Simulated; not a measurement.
**Two runs on Ni**

System: Ni (Fm-3m, 2 atoms in the cell).
Method of the first run: DFT PBE, scalar-relativistic, plane waves, PAW, spin-polarised.

The structure derives from an entry of the Crystallography Open Database. Text and figures count atoms from 1; the logs count them from 0 in places.

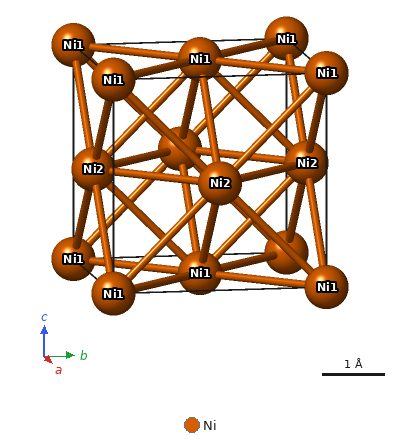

Fig. 1: The input geometry (ball-and-stick view of the cell 2 times as large as that of the calculation, set on its symmetry axes, seen slightly off an axis; atoms are numbered from 1 in the order of the input). Near neighbours in the crystal (not all of them lie inside the picture): Ni has 12 Ni at 2.49 Å.

## Input, the first run
```yaml
crystal:
  lattice:
    - [1.759260649, 1.759260649, 0.0]
    - [-1.759260649, 1.759260649, 0.0]
    - [0.0, 0.0, 3.518521298]
  atoms:
    - { symbol: Ni, position: [0.0, 0.0, 0.0], spin: 0.75 }
    - { symbol: Ni, position: [0.5, 0.5, 0.5], spin: 0.75 }
basis:
  ecutwfc: 420
kpoints:
  mp_grid: { grid: [20, 20, 14] }
hamiltonian:
  xc: pbe
scf:
  occupations: { method: gaussian, width: 0.1 }
output:
  forces: true
  stress: true
  eigenvalues: true
  populations: true
magnetization:
  spin_polarized: true
```

Command:
```bash
dft run input.yaml --threads 1 --pin off --max-ram 2560MiB --backend cpu --events-out ev --progress --plain --runs-dir out
```

Hardware: 1 thread of Intel Xeon @ 2.50GHz (Skylake/Cascade Lake), 64 GiB of memory available, shared host.

## Output, shortened to warnings, some set-up lines, iterations and results (the first run)
```
Basis set: ecut = 420 eV, 403 PW (Γ), exchange–correlation on 36×36×48 points (8 copies of the dense FFT grid, shifted against one another)
Symmetry: 32 space group operations
k-points: 528 of 5600
Initial density: superposition of atomic densities (chi_scale 0.1, normalization cell)
[...]
SCF iter   1: F=—  HF=-11677.907423 eV  |F-HF|=—  |Δ(HF+E_count)|=         —  Δρ=8.17e-2 (↑1.11e-2 ↓8.17e-2)  dr2=1.03e0  dr2_m=2.90e-1  M=1.697 μB ∫|m|=1.800 μB  β_m=0.30  …
SCF iter   2: F=—  HF=-11677.771285 eV  |F-HF|=—  |Δ(HF+E_count)|=   1.36e-1  Δρ=2.57e-2 (↑2.57e-2 ↓1.73e-2)  dr2=2.74e-2  dr2_m=6.46e-2  M=1.555 μB ∫|m|=1.678 μB  β_m=0.32  …
SCF iter   3: F=—  HF=-11678.406508 eV  |F-HF|=—  |Δ(HF+E_count)|=   6.35e-1  Δρ=1.75e-2 (↑1.75e-2 ↓1.00e-2)  dr2=3.97e-2  dr2_m=1.21e-2  M=1.474 μB ∫|m|=1.614 μB  β_m=0.54  …
SCF iter   4: F=—  HF=-11679.232908 eV  |F-HF|=—  |Δ(HF+E_count)|=   8.26e-1  Δρ=2.10e-2 (↑1.10e-2 ↓2.10e-2)  dr2=1.23e-1  dr2_m=7.33e-3  M=1.343 μB ∫|m|=1.511 μB  β_m=0.35  …
SCF iter   5: F=—  HF=-11679.304871 eV  |F-HF|=—  |Δ(HF+E_count)|=   7.20e-2  Δρ=3.52e-3 (↑1.41e-3 ↓3.52e-3)  dr2=3.06e-4  dr2_m=8.00e-4  M=1.351 μB ∫|m|=1.517 μB  β_m=0.59  …
SCF iter   6: F=—  HF=-11679.446522 eV  |F-HF|=—  |Δ(HF+E_count)|=   1.42e-1  Δρ=1.59e-3 (↑9.40e-4 ↓1.59e-3)  dr2=8.02e-4  dr2_m=5.18e-5  M=1.289 μB ∫|m|=1.469 μB  β_m=0.79  …
SCF iter   7: F=—  HF=-11679.450385 eV  |F-HF|=—  |Δ(HF+E_count)|=   3.86e-3  Δρ=8.44e-4 (↑3.64e-4 ↓8.44e-4)  dr2=1.92e-4  dr2_m=1.72e-5  M=1.283 μB ∫|m|=1.465 μB  β_m=0.89  …
SCF iter   8: F=—  HF=-11679.450712 eV  |F-HF|=—  |Δ(HF+E_count)|=   3.27e-4  Δρ=1.47e-4 (↑4.42e-5 ↓1.47e-4)  dr2=4.50e-6  dr2_m=6.50e-7  M=1.281 μB ∫|m|=1.464 μB  β_m=0.93  …
SCF iter   9: F=—  HF=-11679.450713 eV  |F-HF|=—  |Δ(HF+E_count)|=   1.59e-6  Δρ=2.44e-5 (↑4.52e-6 ↓2.44e-5)  dr2=6.99e-8  dr2_m=3.53e-8  M=1.280 μB ∫|m|=1.464 μB  β_m=0.96  …
SCF iter  10: F=—  HF=-11679.450713 eV  |F-HF|=—  |Δ(HF+E_count)|=   1.38e-8  Δρ=8.01e-6 (↑1.92e-6 ↓8.01e-6)  dr2=1.18e-8  dr2_m=2.26e-9  M=1.280 μB ∫|m|=1.464 μB  β_m=0.97  …
SCF iter  11: F=-11679.450713 eV  HF=-11679.450713 eV  |F-HF|=1.01e-9  |Δ(HF+E_count)|=  6.62e-10  Δρ=2.19e-6 (↑1.01e-6 ↓2.19e-6)  dr2=1.34e-9  dr2_m=8.35e-11  M=1.280 μB …
SCF 1 converged in 11 iterations: F = -11679.450713 eV  dr2 = 1.34e-9
SCF converged after 11 iterations
Magnetization: 1.2804 μB (18.6402 up, 17.3598 down)
Absolute magnetization: 1.4655 μB (∫|ρ↑−ρ↓|, with the PAW one-centre terms)
Spin contamination: 0.0143 ħ² per cell (⟨S²⟩ above its minimum at these occupations)
Per-site moments (μB) at R_I (Å): [(0.6793669813324822, 1.026287736195601), (0.6793669813324817, 1.026287736195601)]
Free energy (F): -11679.450713 eV
Harris-Foulkes:  -11679.450713 eV  (|F-HF|=1.01e-9)
Internal energy: -11679.433860 eV  (E = F + TS)
E sigma→0 (E₀):  -11679.442287 eV
Entropy (-TS):   -0.016853 eV (-8.427 meV/atom)
Fermi energy:    18.171131 eV
--- Per-component energies (eV) ---
  E_band       = -569.351659
  E_kinetic    = 564.147729
  E_local      = -6876.858852  (includes V_loc(G=0)·N_el)
  E_nonlocal   = 1271.023668
  E_hartree    = 2870.486726
  E_xc         = -169.591299
  E_vxc        = -218.687128  (∫ρ·V_xc dr)
  E_paw        = -3259.212459  (= ΣΔE_a)
  E_vpaw       = -1049.955659  (= ΣTr[D̂ρ^β])
  E_aug_tail   = 0.001172  (compensation charges beyond the density's cutoff)
  E_ewald      = -6079.430545
  E_smearing   = -0.016853  (= −TS)
  E_closure    = -0.000000  (closes the sum)
  Σ components = -11679.450713   (vs F -11679.450713, Δ=0.00e0)
--- Forces (eV/Å), atoms counted from 1 ---
  atom   1  Ni     0.00000000     0.00000000     0.00000000
  atom   2  Ni    -0.00000000    -0.00000000     0.00000000
  max |Σ_I F_I| component: 3.01e-30 eV/Å
--- Stress (GPa, compression-positive) ---
        0.032560      -0.000000       0.000000
       -0.000000       0.032560       0.000000
        0.000000       0.000000      -0.027861
  P = ⅓ Tr σ = 0.0124 GPa (0.124 kbar)
--- Löwdin populations: 2 sites ---
  site symbol       q [e]    m [muB]
     0     Ni     17.7785     0.6706
     1     Ni     17.7785     0.6706
  spilling = 0.012307 (of n_electrons = 36.000000)
```

For the second run the input was changed thus:
```diff
-    - [1.759260649, 1.759260649, 0.0]
-    - [-1.759260649, 1.759260649, 0.0]
-    - [0.0, 0.0, 3.518521298]
+    - [1.7416680425, 1.7416680425, 0.0]
+    - [-1.7416680425, 1.7416680425, 0.0]
+    - [0.0, 0.0, 3.5572119566]
+  n_extra_bands: 16
+  mixing: { algorithm: broyden, beta: 0.2, ndim: 16 }
-  populations: true
```

Predict how the results change.

With the same functional and potentials, the second run lies 2.0 meV per atom higher. The pressure goes from 0.01 to 1.93 GPa. The volume per atom goes from 10.89 to 10.79 Å³. The SCF takes 15 iterations against 11. The plane waves at Γ go from 403 to 395.

## Output, shortened to warnings, some set-up lines, iterations and results (the second run)
```
Basis set: ecut = 420 eV, 395 PW (Γ), exchange–correlation on 36×36×48 points (8 copies of the dense FFT grid, shifted against one another)
Symmetry: 32 space group operations
k-points: 528 of 5600
Initial density: superposition of atomic densities (chi_scale 0.1, normalization cell)
[...]
SCF iter   1: F=—  HF=-11678.050416 eV  |F-HF|=—  |Δ(HF+E_count)|=         —  Δρ=9.44e-2 (↑1.67e-2 ↓9.44e-2)  dr2=1.54e0  dr2_m=3.21e-1  M=1.696 μB ∫|m|=1.823 μB  β_m=0.80  …
SCF iter   2: F=—  HF=-11677.625080 eV  |F-HF|=—  |Δ(HF+E_count)|=   4.25e-1  Δρ=1.78e-2 (↑1.10e-2 ↓1.78e-2)  dr2=8.88e-2  dr2_m=5.03e-3  M=1.590 μB ∫|m|=1.775 μB  β_m=0.80  …
SCF iter   3: F=—  HF=-11678.038548 eV  |F-HF|=—  |Δ(HF+E_count)|=   4.13e-1  Δρ=1.74e-2 (↑9.33e-3 ↓1.74e-2)  dr2=3.37e-2  dr2_m=6.78e-3  M=1.502 μB ∫|m|=1.707 μB  β_m=0.80  …
SCF iter   4: F=—  HF=-11678.631072 eV  |F-HF|=—  |Δ(HF+E_count)|=   5.93e-1  Δρ=1.25e-2 (↑8.34e-3 ↓1.25e-2)  dr2=3.53e-2  dr2_m=1.09e-3  M=1.431 μB ∫|m|=1.627 μB  β_m=0.80  …
SCF iter   5: F=—  HF=-11679.080571 eV  |F-HF|=—  |Δ(HF+E_count)|=   4.49e-1  Δρ=7.03e-3 (↑3.37e-3 ↓7.03e-3)  dr2=9.35e-3  dr2_m=1.18e-3  M=1.381 μB ∫|m|=1.562 μB  β_m=0.80  …
[... 6 lines ...]
SCF iter  12: F=—  HF=-11679.446783 eV  |F-HF|=—  |Δ(HF+E_count)|=   3.12e-5  Δρ=3.02e-5 (↑2.25e-5 ↓3.02e-5)  dr2=3.04e-7  dr2_m=5.91e-9  M=1.281 μB ∫|m|=1.462 μB  β_m=0.80  …
SCF iter  13: F=—  HF=-11679.446786 eV  |F-HF|=—  |Δ(HF+E_count)|=   2.32e-6  Δρ=7.78e-6 (↑4.15e-6 ↓7.78e-6)  dr2=5.02e-9  dr2_m=3.65e-9  M=1.281 μB ∫|m|=1.461 μB  β_m=0.80  …
SCF iter  14: F=—  HF=-11679.446786 eV  |F-HF|=—  |Δ(HF+E_count)|=   3.29e-7  Δρ=4.03e-6 (↑4.03e-6 ↓1.34e-6)  dr2=1.88e-9  dr2_m=7.87e-10  M=1.281 μB ∫|m|=1.461 μB  β_m=0.80  …
SCF iter  15: F=-11679.446786 eV  HF=-11679.446786 eV  |F-HF|=5.46e-12  |Δ(HF+E_count)|=   1.32e-8  Δρ=9.52e-6 (↑1.56e-6 ↓9.52e-6)  dr2=9.54e-9  dr2_m=5.25e-9  M=1.280 μB …
SCF 1 converged in 15 iterations: F = -11679.446786 eV  dr2 = 9.54e-9
this state was not tested for a lower state beside it, because the mixer in use, unlike msr1, does not test its closes by its own steps (another_mixer; see scf.mixing.algorithm and scf.lower_state_search)
SCF converged after 15 iterations
Magnetization: 1.2805 μB (18.6402 up, 17.3598 down)
Absolute magnetization: 1.4629 μB (∫|ρ↑−ρ↓|, with the PAW one-centre terms)
Spin contamination: 0.0141 ħ² per cell (⟨S²⟩ above its minimum at these occupations)
Per-site moments (μB) at R_I (Å): [(0.6796322276232647, 1.0160248588278114), (0.6796322276232641, 1.0160248588278114)]
Free energy (F): -11679.446786 eV
Harris-Foulkes:  -11679.446786 eV  (|F-HF|=5.46e-12)
Internal energy: -11679.429947 eV  (E = F + TS)
E sigma→0 (E₀):  -11679.438366 eV
Entropy (-TS):   -0.016839 eV (-8.420 meV/atom)
Fermi energy:    18.379903 eV
--- Per-component energies (eV) ---
  E_band       = -562.523275
  E_kinetic    = 564.512409
  E_local      = -6846.659500  (includes V_loc(G=0)·N_el)
  E_nonlocal   = 1270.842619
  E_hartree    = 2858.669169
  E_xc         = -169.780660
  E_vxc        = -218.944776  (∫ρ·V_xc dr)
  E_paw        = -3259.031409  (= ΣΔE_a)
  E_vpaw       = -1049.603027  (= ΣTr[D̂ρ^β])
  E_aug_tail   = 0.001096  (compensation charges beyond the density's cutoff)
  E_ewald      = -6097.983671
  E_smearing   = -0.016839  (= −TS)
  E_closure    = -0.000000  (closes the sum)
  Σ components = -11679.446786   (vs F -11679.446786, Δ=0.00e0)
--- Forces (eV/Å), atoms counted from 1 ---
  atom   1  Ni     0.00000000     0.00000000     0.00000000
  atom   2  Ni     0.00000000    -0.00000000     0.00000000
  max |Σ_I F_I| component: 8.14e-30 eV/Å
--- Stress (GPa, compression-positive) ---
        2.895283      -0.000000       0.000000
        0.000000       2.895283       0.000000
        0.000000       0.000000       0.003320
  P = ⅓ Tr σ = 1.9313 GPa (19.313 kbar)
```

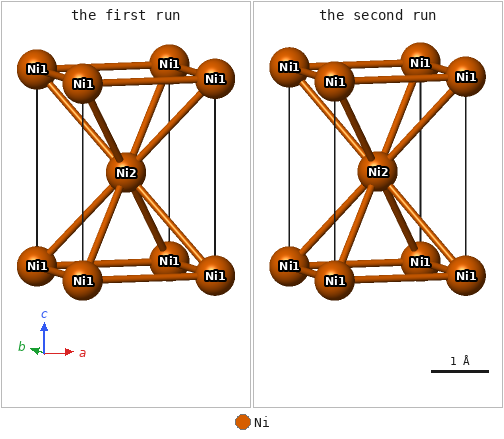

Fig. 2: The two input geometries at one scale (ball-and-stick view of the cell of the calculation, seen slightly off an axis). No atom moves by more than 0.005 Å relative to the cell. The volume changes by −0.9 %, with a = b 2.488 → 2.463 Å (−1.0 %), c 3.519 → 3.557 Å (+1.1 %). Among the contacts that change: Ni1–Ni1 2.488 → 2.463 Å.

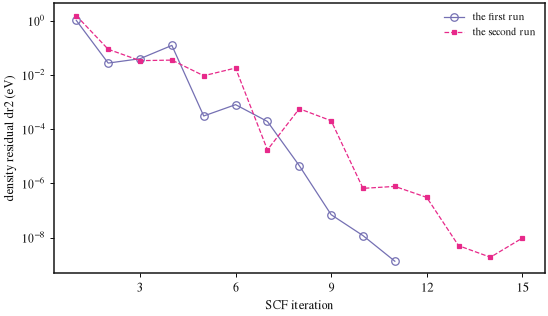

Fig. 3: Convergence of the two runs: density residual dr2 against the SCF iteration. The first run takes 11 iterations in all, and the second run takes 15.

## The two runs side by side

```tsv
quantity	the first run	the second run
outcome	converged	converged
free energy per atom (eV)	−5839.7254	−5839.7234
energy per atom, smearing taken to zero (eV)	−5839.7211	−5839.7192
gap on the mesh (eV)	0.00	0.00
net moment of the cell (μB)	1.28	1.28
absolute moment of the cell (μB)	1.47	1.46
pressure (GPa)	0.01	1.93
volume per atom (Å³)	10.89	10.79
largest force (eV/Å)	0.000	0.000
SCF iterations	11	15
irreducible k-points	528	528
plane waves at Γ	403	395
wall time (shared host)	51 s	71 s
```

For the second run: Warnings: no lower state was ruled out.
